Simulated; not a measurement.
## A series of single points on Ta$_{4}$C$_{3}$

System: Ta$_{4}$C$_{3}$ (Cmmm, 7 atoms in the cell).
Method: DFT PBEsol, scalar-relativistic, plane waves, PAW, no spin polarisation.

The 7 runs differ only in the geometry, by a strain of the cell at fixed fractional positions. Against run 4, the strain is εxx = −0.01 η, εxz = η and εzz = −0.01 η. The structure derives from a Materials Project entry.

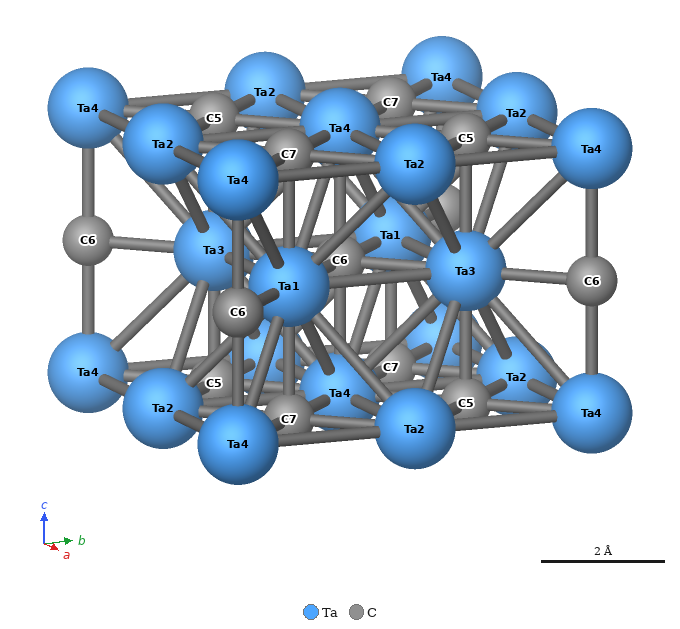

Figure 1. The structure of run 4 (ball-and-stick view of the cell 2 times as large as that of the calculation, set on its symmetry axes, seen slightly off an axis; atoms are numbered from 1 in the order of the input).

## Input of run 4
```yaml
crystal:
  lattice:
    - [4.4026021986, 0.0, 0.0330195165]
    - [0.0, 4.4026021986, 0.0]
    - [0.0330195165, 0.0, 4.4026021986]
  atoms:
    - { symbol: Ta, position: [0.0, 0.5, 0.5] }
    - { symbol: Ta, position: [0.5, 0.0, 0.5] }
    - { symbol: Ta, position: [0.5, 0.5, 0.0] }
    - { symbol: Ta, position: [0.0, 0.0, 0.0] }
    - { symbol: C, position: [0.5, 0.0, 0.0] }
    - { symbol: C, position: [0.0, 0.5, 0.0] }
    - { symbol: C, position: [0.0, 0.0, 0.5] }
basis:
  ecutwfc: 420
kpoints:
  mp_grid: { grid: [10, 10, 10] }
hamiltonian:
  xc: pbesol
scf:
  occupations: { method: gaussian, width: 0.15 }
output:
  forces: true
  stress: true
  eigenvalues: true
```

Command:
```bash
dft run input.yaml --threads 2 --pin off --max-ram 5120MiB --backend cpu --events-out ev --progress --plain --runs-dir out
```

Lattice vectors (Å) and fractional positions of run 4:
```
   4.402602    0.000000    0.033020
   0.000000    4.402602    0.000000
   0.033020    0.000000    4.402602
Ta -0.000000  0.500000  0.500000
Ta  0.500000  0.000000  0.500000
Ta  0.500000  0.500000  0.000000
Ta  0.000000  0.000000  0.000000
C   0.500000  0.000000  0.000000
C   0.000000  0.500000  0.000000
C  -0.000000  0.000000  0.500000
```

Run 6 differs from it as follows:
```diff
-    - [4.4026021986, 0.0, 0.0330195165]
+    - [4.4026021986, 0.0, 0.066039033]
-    - [0.0330195165, 0.0, 4.4026021986]
+    - [0.066039033, 0.0, 4.4026021986]
```

## Results, with one run withheld

| run | strain parameter η (%) | free energy per atom, from the lowest run given (meV) | pressure (GPa) |
| --- | --- | --- | --- |
| 1 | −2.7502 | 7.21 | 0.22 |
| 2 | −0.5000 | 0.00 | 0.04 |
| 3 | −0.2500 | 0.34 | 0.05 |
| 4 | 0.0000 | 0.92 | 0.07 |
| 5 | 0.5000 | 2.75 | 0.11 |
| 6 | 0.7500 | ? | ? |
| 7 | 1.0001 | 5.50 | 0.18 |

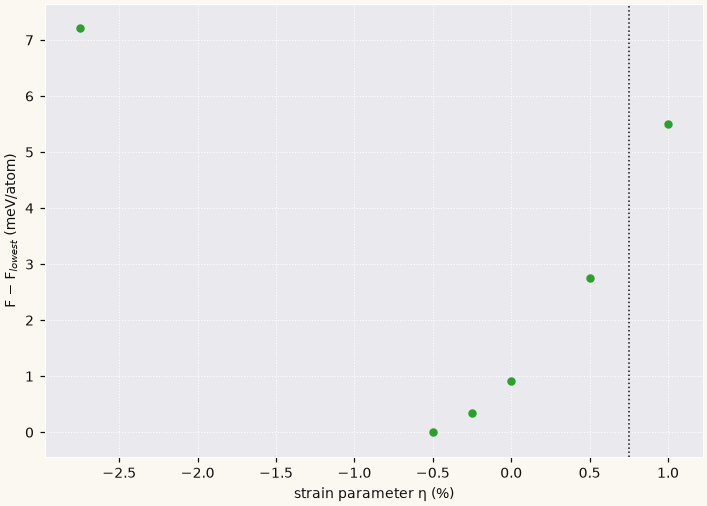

Figure 2. Free energy per atom of the runs given; the dotted line marks run 6.

What should run 6 give?

A cubic polynomial in the coordinate, fitted to the 6 runs given, misses them by under 0.01 meV per atom. With x = η + 0.3333, it reads F = 0.20319 + 1.5316 x + 1.8314 x² − 0.00074642 x³ (meV per atom). At run 6 it gives 4.01 meV per atom, and the run itself gives 4.02. The fit has its minimum at η = −0.7513 %.

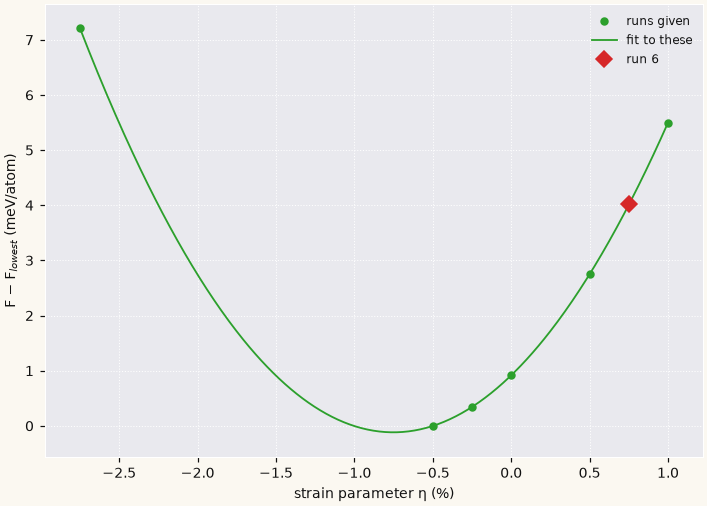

Figure 3. The fit and the withheld run.

## Output, shortened to warnings, some set-up lines, iterations and results (run 6)
```
Basis set: ecut = 420 eV, 1695 PW (Γ), exchange–correlation on 60×60×60 points (8 copies of the dense FFT grid, shifted against one another)
Symmetry: 8 space group operations
k-points: 186 of 1000
Initial density: superposition of atomic densities (neutral atoms: chi_scale 0, normalization atom), corrected by the library's trained network
[...]
SCF iter   1: F=—  HF=-39969.848856 eV  |F-HF|=—  |Δ(HF+E_count)|=         —  Δρ=1.39e-2  dr2=4.16e-1  ethr=1.77e-3  ⟨swp⟩=5.2  Hψ=28048  notcnv=0
SCF iter   2: F=—  HF=-39969.775900 eV  |F-HF|=—  |Δ(HF+E_count)|=   7.30e-2  Δρ=4.69e-3  dr2=5.03e-2  ethr=6.50e-4  ⟨swp⟩=1.2  Hψ=8798  notcnv=0  defer=10
SCF iter   3: F=—  HF=-39969.765206 eV  |F-HF|=—  |Δ(HF+E_count)|=   1.07e-2  Δρ=1.26e-3  dr2=2.11e-3  ethr=7.86e-5  ⟨swp⟩=2.0  Hψ=8913  notcnv=0  defer=10
SCF iter   4: F=—  HF=-39969.764865 eV  |F-HF|=—  |Δ(HF+E_count)|=   3.41e-4  Δρ=4.57e-4  dr2=1.38e-4  ethr=3.30e-6  ⟨swp⟩=2.0  Hψ=9440  notcnv=0  defer=10
SCF iter   5: F=—  HF=-39969.764832 eV  |F-HF|=—  |Δ(HF+E_count)|=   3.23e-5  Δρ=8.04e-5  dr2=4.44e-6  ethr=2.15e-7  ⟨swp⟩=2.1  Hψ=10269  notcnv=0  defer=10
SCF iter   6: F=—  HF=-39969.764915 eV  |F-HF|=—  |Δ(HF+E_count)|=   8.29e-5  Δρ=1.48e-5  dr2=1.96e-7  ethr=6.94e-9  ⟨swp⟩=2.5  Hψ=12275  notcnv=0  defer=55
SCF iter   7: F=-39969.764915 eV  HF=-39969.764915 eV  |F-HF|=8.64e-9  |Δ(HF+E_count)|=   2.07e-8  Δρ=3.57e-6  dr2=1.23e-8  ethr=1.56e-10  ⟨swp⟩=9.8  Hψ=28665  notcnv=0
SCF 1 converged in 7 iterations: F = -39969.764915 eV  dr2 = 1.23e-8
SCF converged after 7 iterations
Free energy (F): -39969.764915 eV
Harris-Foulkes:  -39969.764915 eV  (|F-HF|=8.64e-9)
Internal energy: -39969.721590 eV  (E = F + TS)
E sigma→0 (E₀):  -39969.743253 eV
Entropy (-TS):   -0.043325 eV (-6.189 meV/atom)
Fermi energy:    19.014557 eV
--- Per-component energies (eV) ---
  E_band       = -324.549285
  E_kinetic    = 1738.780938
  E_local      = -2322.850827  (includes V_loc(G=0)·N_el)
  E_nonlocal   = 148.854165
  E_hartree    = 796.489828
  E_xc         = -1016.090601
  E_vxc        = -999.758852  (∫ρ·V_xc dr)
  E_paw        = -33376.743324  (= ΣΔE_a)
  E_vpaw       = -482.555005  (= ΣTr[D̂ρ^β])
  E_aug_tail   = 0.000600  (compensation charges beyond the density's cutoff)
  E_ewald      = -5939.080257
  E_core_change = 0.917887  (= ΣΔE_core)
  E_smearing   = -0.043325  (= −TS)
  E_closure    = 0.000000  (closes the sum)
  Σ components = -39969.764915   (vs F -39969.764915, Δ=0.00e0)
--- Forces (eV/Å), atoms counted from 1 ---
  atom   1  Ta     0.00000000     0.00000000     0.00000000
  atom   2  Ta     0.00000000     0.00000000     0.00000000
  atom   3  Ta     0.00000000     0.00000000     0.00000000
  atom   4  Ta     0.00000000     0.00000000    -0.00000000
  atom   5  C      0.00000000     0.00000000     0.00000000
  atom   6  C     -0.00000000     0.00000000    -0.00000000
  atom   7  C      0.00000000     0.00000000     0.00000000
  max |Σ_I F_I| component: 4.50e-29 eV/Å
--- Stress (GPa, compression-positive) ---
        0.112959       0.000000      -3.606434
        0.000000       0.208028       0.000000
       -3.606434       0.000000       0.112959
  P = ⅓ Tr σ = 0.1446 GPa (1.446 kbar)
```

Notes: Spin–orbit coupling is left out, which matters for Ta.

Cost: 7 timed runs behind this (PBEsol single point; inputs of 7 atoms) took 20 to 26 s of wall time each (median 24 s), on 2 threads of Intel Xeon Platinum 8259CL (Skylake/Cascade Lake). The hosts were shared, so the times are rough. The program was a development build.
